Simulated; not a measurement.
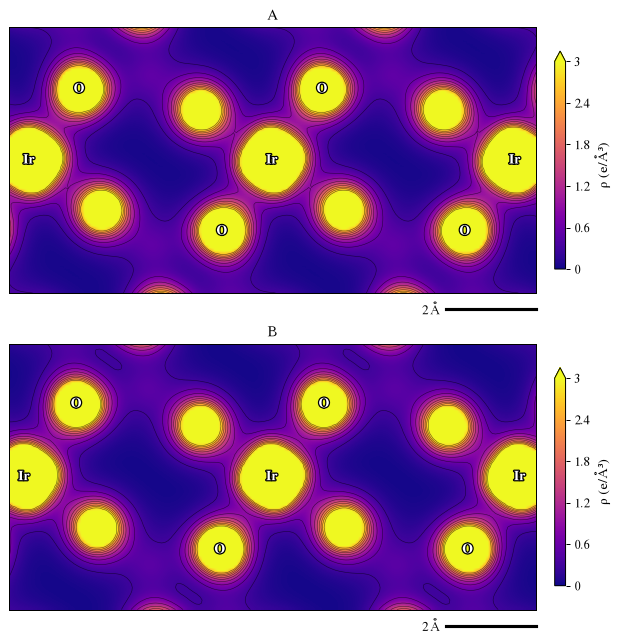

IrO₂. The valence charge density (pseudo) of two cells that differ in size and shape, on the (111) plane of each (indices in the axes of the calculation cell), at one length scale and on one colour scale: B has 10.8 Å³ an atom and A 10.2.

Space group P4₂/mnm; computed without spin polarisation.

Level of theory: DFT, PBEsol, PAW with the program's default frozen-core files, scalar-relativistic.

The larger cell:

```cif
data_structure
_symmetry_space_group_name_H-M 'P 1'
_symmetry_Int_Tables_number 1
_cell_length_a 4.5440
_cell_length_b 4.5440
_cell_length_c 3.1460
_cell_angle_alpha 90.000
_cell_angle_beta 90.000
_cell_angle_gamma 90.000
_cell_volume 64.96
loop_
_atom_site_label
_atom_site_type_symbol
_atom_site_fract_x
_atom_site_fract_y
_atom_site_fract_z
_atom_site_occupancy
Ir1 Ir 0.00000 0.00000 0.00000 1
Ir2 Ir 0.50000 0.50000 0.50000 1
O1 O 0.31100 0.31100 0.00000 1
O2 O 0.18900 0.81100 0.50000 1
O3 O 0.68900 0.68900 0.00000 1
O4 O 0.81100 0.18900 0.50000 1
```

The smaller cell: a = 4.409 Å, b = 4.409 Å, c = 3.146 Å, α = 90.00°, β = 90.00°, γ = 90.00°.

**What does the compression do to the bonding and the properties?**

From the larger cell to the smaller, one Ir–O contact goes from 2.00 to 1.94 Å, and the density at its midpoint from 0.88 to 1 e/Å³; the pressure goes from −7 to 9 GPa.

Time and hardware: of two timed runs behind this (inputs of 6 atoms), the shorter took 6.8 s of wall time and the longer 7.3 s, on 2 threads of Arm Neoverse V2. Launch command: `dft run input.yaml --threads 2 --pin off --max-ram 8192MiB --backend cpu --events-out ev --progress --plain --runs-dir out`. The hosts were shared, so the times are rough. The program was a development build.
